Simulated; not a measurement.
# MoSe2: an internal coordinate against the cell, part 2 of 2

How does the energy of MoSe2 (P6_3/mmc, No. 194; 6 atoms in the cell) change over two coordinates at once? A grid of runs gives the map.

DFT LDA+D3(BJ), scalar-relativistic, plane waves, PAW. Earlier steps stand in the parts before.

**11. Grid point (−0.10 Å, 4.126)**

The COD entry's cell or inner coordinates are ideal or old and differ from later refinements, so a difference from it is no clean test against experiment.

input.yaml

```yaml
crystal:
  lattice:
    - [3.1163875817, 0.0, 0.0]
    - [-1.5581937909, 2.6988708138, 0.0]
    - [0.0, 0.0, 12.8591500784]
  atoms:
    - { symbol: Mo, position: [0.3333333333, 0.6666666667, 0.25] }
    - { symbol: Mo, position: [0.6666666667, 0.3333333333, 0.75] }
    - { symbol: Se, position: [0.3333333333, 0.6666666667, 0.6051012647] }
    - { symbol: Se, position: [0.6666666667, 0.3333333333, 0.1051012647] }
    - { symbol: Se, position: [0.3333333333, 0.6666666667, 0.8948987353] }
    - { symbol: Se, position: [0.6666666667, 0.3333333333, 0.3948987353] }
basis:
  ecutwfc: 420
kpoints:
  mp_grid: { grid: [12, 12, 4] }
hamiltonian:
  xc: lda
  pseudopotentials: { kind: paw, paw: { folder: soft_1 } }
  dispersion: d3bj
scf:
  occupations: { method: gaussian, width: 0.05 }
output:
  forces: true
  stress: true
  eigenvalues: true
```

Started as:

```console
dft run input.yaml --threads 2 --pin off --max-ram 4096MiB --backend cpu --events-out ev --progress --plain --runs-dir out
```

Standard output, shortened:

```text
Warning: <dir> the record states the generating functional pbe (its physics header spells it `PBE`), which answers neither for hamiltonian.xc's functional nor for the lda family's — results may be inconsistent (PPs are generated against a specific XC)
[...]
Warning: the engine holds no damping parameters fitted to this dispersion correction and functional, so the run takes those fitted to pbe (hamiltonian.dispersion, under Limitations)
Warning: RAYON_NUM_THREADS=2 ignored (pool sized by the plan → 2); use --threads N
[...]
Pseudopotentials: kind: paw
Pseudopotential: Mo, paw, valence charge 14, recommended cutoff 420 eV (normal), <dir>
Pseudopotential: Se, paw, valence charge 16, recommended cutoff 420 eV (normal), <dir>
Functional definition: SPW92
[...]
Crystal: 6 atoms, lattice volume = 108.155 Å³
Basis set: ecut = 420 eV, 2083 PW (Γ)
Bands: 56, of which v1, the nominal top of the filled ones, is band 46 counted from 1 (45 counted from 0)
Symmetry: 24 space group operations
Space group: P63/mmc (ITA 194), of the structure as read, at distance tolerance 4.8e-5 Å
k-points: 57 of 576
[...]
SCF iter   1: F=—  HF=-31227.855229 eV  |F-HF|=—  |Δ(HF+E_count)|=         —  Δρ=4.97e-2  dr2=1.39e1  ethr=3.10e-3  ⟨swp⟩=6.7  Hψ=11403  notcnv=0  defer=1
[...]
SCF iter   9: F=-31225.269189 eV  HF=-31225.269189 eV  |F-HF|=3.38e-9  |Δ(HF+E_count)|=   3.76e-8  Δρ=3.48e-6  dr2=7.76e-9  ethr=1.09e-10  ⟨swp⟩=4.3  Hψ=11077  notcnv=0
[...]
SCF converged after 9 iterations
Free energy (F): -31225.269189 eV
[...]
E sigma→0 (E₀):  -31225.269067 eV
Entropy (-TS):   -0.000244 eV (-0.041 meV/atom)
Fermi energy:    13.905906 eV
[...]
--- Forces (eV/Å), atoms counted from 1 ---
  atom   1  Mo     0.00000000    -0.00000000     0.00000000
  atom   2  Mo    -0.00000000     0.00000000     0.00000000
  atom   3  Se     0.00000000    -0.00000000     2.34169709
  atom   4  Se    -0.00000000     0.00000000     2.34169709
  atom   5  Se    -0.00000000    -0.00000000    -2.34169709
  atom   6  Se    -0.00000000     0.00000000    -2.34169709
[...]
--- Stress (GPa, compression-positive) ---
       -0.950824       0.000000       0.000000
       -0.000000      -0.950824       0.000000
        0.000000       0.000000     -25.964772
  P = ⅓ Tr σ = -9.2888 GPa (-92.888 kbar)
--- Band table (eV; the first three rows and the last of 57) ---
[...]
```

Wall time 19 s (2 threads of Arm Neoverse N1, shared host); peak memory 0.53 GiB.

On the map this point reads 165 meV/atom.

**12. Energy over the grid**

49 points were computed. Energies in meV/atom, from the relaxed crystal:

```csv
"c/a of the conventional cell at fixed volume ↓, shift of Se3 along [0 0 1], its symmetry partners moved alike (measured in the relaxed cell) (Å) →",−0.15,−0.10,−0.05,0.00,0.05,0.10,0.15
4.291,350,248,166,106,75,78,118
4.126,257,165,94,49,34,53,111
3.962,182,100,43,13,14,50,125
3.797,130,60,15,0,17,69,162
3.633,104,46,15,14,46,115,224
3.468,110,63,45,58,104,186,307
3.304,153,116,109,133,190,282,410
```

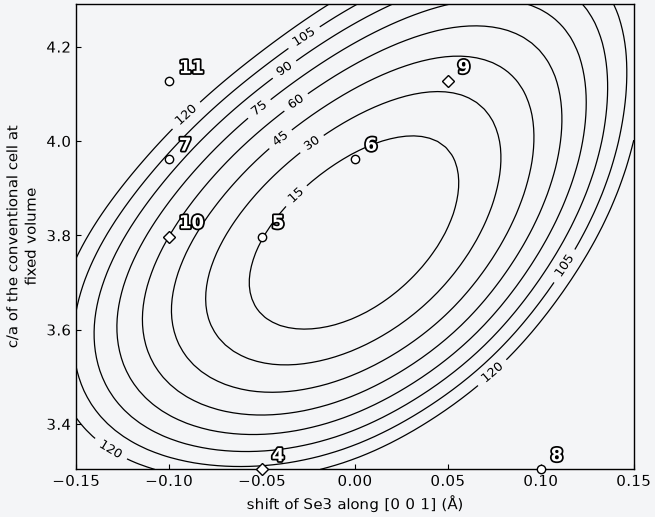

The map; numbers mark the steps of this session that print a point's run. The picture shows contour lines labelled in meV/atom.

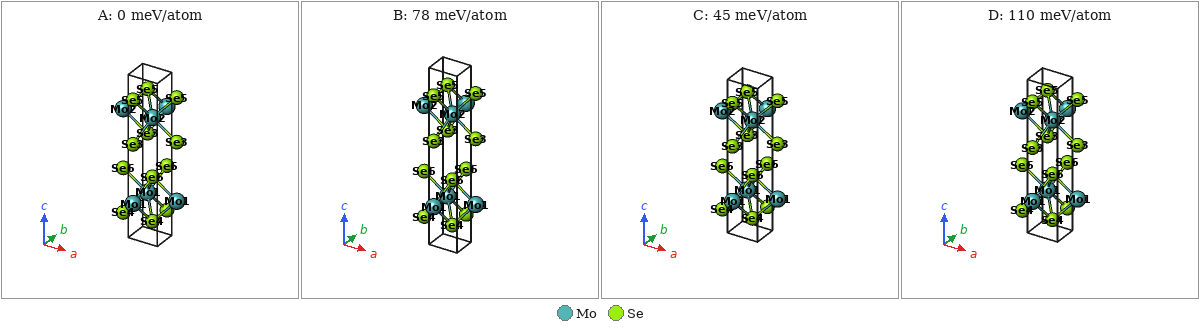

Structures on the grid, at one scale: A at (0.00 Å, 3.797); B at (0.10 Å, 4.291); C at (−0.05 Å, 3.468); D at (−0.15 Å, 3.468).

The band gap on the k-mesh (eV) at each point:

| c/a of the conventional cell at fixed volume ↓, shift of Se3 along [0 0 1], its symmetry partners moved alike (measured in the relaxed cell) (Å) → | −0.15 | −0.10 | −0.05 | 0.00 | 0.05 | 0.10 | 0.15 |
| --- | --- | --- | --- | --- | --- | --- | --- |
| 4.291 | 0.00 | 0.00 | 0.07 | 0.36 | 0.67 | 0.89 | 1.12 |
| 4.126 | 0.00 | 0.08 | 0.37 | 0.62 | 0.82 | 0.96 | 1.00 |
| 3.962 | 0.10 | 0.38 | 0.56 | 0.65 | 0.71 | 0.76 | 0.80 |
| 3.797 | 0.22 | 0.35 | 0.42 | 0.48 | 0.53 | 0.57 | 0.32 |
| 3.633 | 0.00 | 0.17 | 0.29 | 0.34 | 0.37 | 0.06 | 0.00 |
| 3.468 | 0.00 | 0.00 | 0.05 | 0.10 | 0.00 | 0.00 | 0.00 |
| 3.304 | 0.00 | 0.00 | 0.00 | 0.00 | 0.00 | 0.00 | 0.00 |

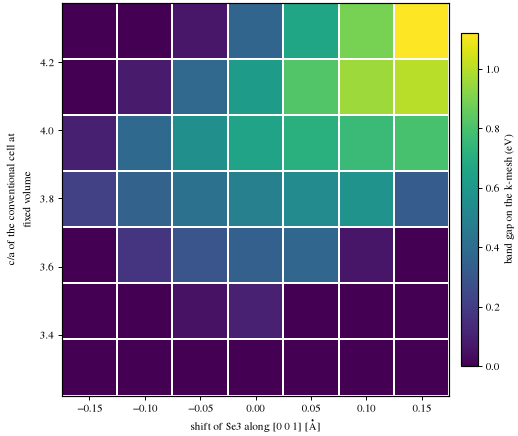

The band gap on the k-mesh over the grid. The picture shows one coloured cell a grid point.

The pressure (GPa) at each point:

```tsv
c/a of the conventional cell at fixed volume ↓, shift of Se3 along [0 0 1], its symmetry partners moved alike (measured in the relaxed cell) (Å) →	−0.15	−0.10	−0.05	0.00	0.05	0.10	0.15
4.291	−12.4	−9.6	−6.1	−2.1	2.7	8.3	14.7
4.126	−12.2	−9.3	−5.8	−1.6	3.3	8.9	15.3
3.962	−11.7	−8.7	−5.2	−0.9	4.0	9.7	16.1
3.797	−10.8	−7.9	−4.3	0.0	4.9	10.6	16.9
3.633	−9.7	−6.7	−3.1	1.1	6.0	11.6	17.8
3.468	−8.2	−5.3	−1.7	2.5	7.2	12.6	18.4
3.304	−6.3	−3.5	−0.1	3.9	8.4	13.5	19.1
```

**13. Results**

The summary covers parts 1 to 2.

```
                   quantity                                                                          value
               lowest point                                                    (0.00 Å, 3.797), 0 meV/atom
     highest computed point                                 (0.15 Å, 3.304), 410 meV/atom above the lowest
band gap on the k-mesh (eV)  0.00 at (−0.15 Å, 3.304) to 1.12 at (0.15 Å, 4.291); 0.48 at the lowest point
             pressure (GPa)  −12.4 at (−0.15 Å, 4.291) to 19.1 at (0.15 Å, 3.304); 0.0 at the lowest point
        time for all points                                               16 min on 2 threads, shared host
```

What this shows: The lowest computed point is at (0.00 Å, 3.797), which is the relaxed crystal itself. The grid shows no other well, apart from its symmetry copies. The highest computed point, (0.15 Å, 3.304), lies 410 meV/atom above the lowest. Round the minimum the valley is somewhat tilted: raising the first coordinate shifts the best value of the second coordinate upwards (coupling k₁₂/√(k₁₁k₂₂) about −0.5). The gap closes in part of the range. With the other coordinates free, the energies away from the reference would be the same or lower.

These are semilocal Kohn-Sham gaps, which aren't the measured quantity. Such gaps usually fall short of the measured ones.
